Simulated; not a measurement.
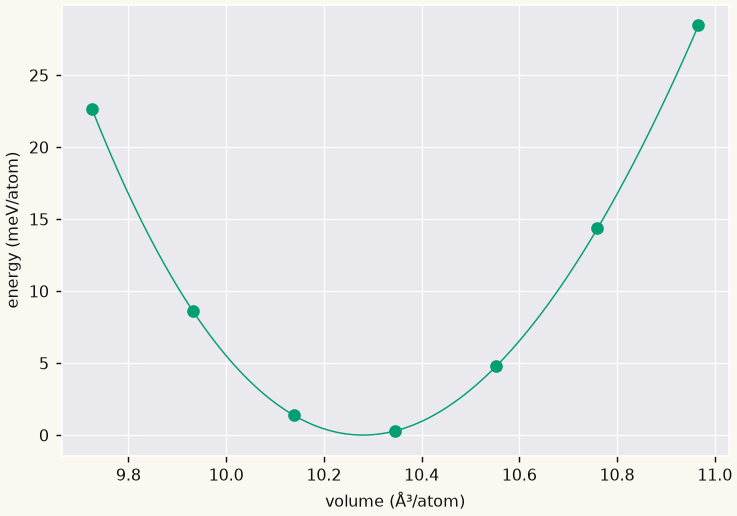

The picture above shows the energy against volume for SiC, space group F-43m (No. 216).

Starting cell:
```yaml
crystal:
  lattice:
    - [0.00000, 2.17900, 2.17900]
    - [2.17900, 0.00000, 2.17900]
    - [2.17900, 2.17900, 0.00000]
  atoms:
    - { symbol: Si, position: [0.00000, 0.00000, 0.00000] }
    - { symbol: C, position: [0.75000, 0.75000, 0.75000] }
```

How it was computed, with an electronic-structure code: plane-wave DFT, no spin polarisation; energies at scaled volumes of the given cell, shape and fractions fixed, counted from the fit's minimum, third-order Birch-Murnaghan fit. Level: PBE with D3(BJ).

k mesh 10×10×10; occupations Fermi–Dirac; smearing width 0.05 eV; potentials built-in PAW; wave cutoff 420 eV; density cutoff 1680 eV.

This calculation gives: equilibrium volume 10.28 Å³/atom and bulk modulus 221 GPa.

Now the level changes from PBE with D3(BJ) to PBE. Predict the effect.

The equilibrium volume rises from 10.28 to 10.50 Å³/atom (+2.1 %) and the bulk modulus falls from 221 to 212 GPa (−4.1 %).

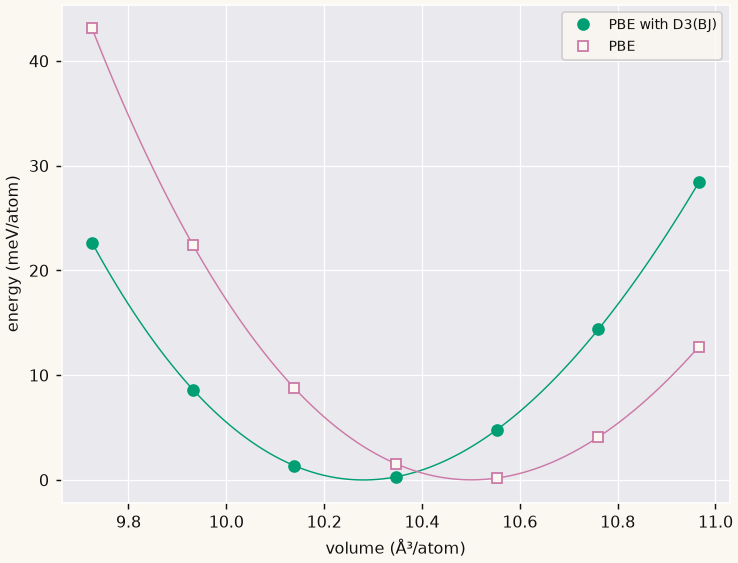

The two results together.

V0 and the bulk modulus come from third-order Birch–Murnaghan fits.

Timing: 16 timed runs behind this (inputs of 2 atoms) took 0.49 to 6.7 s of wall time each (median 0.88 s), on 1 to 2 threads of Intel Xeon at 2.3 GHz or Intel Xeon at 2.6 GHz (Ice Lake). The hosts were shared, so the times are rough. The program was a development build.
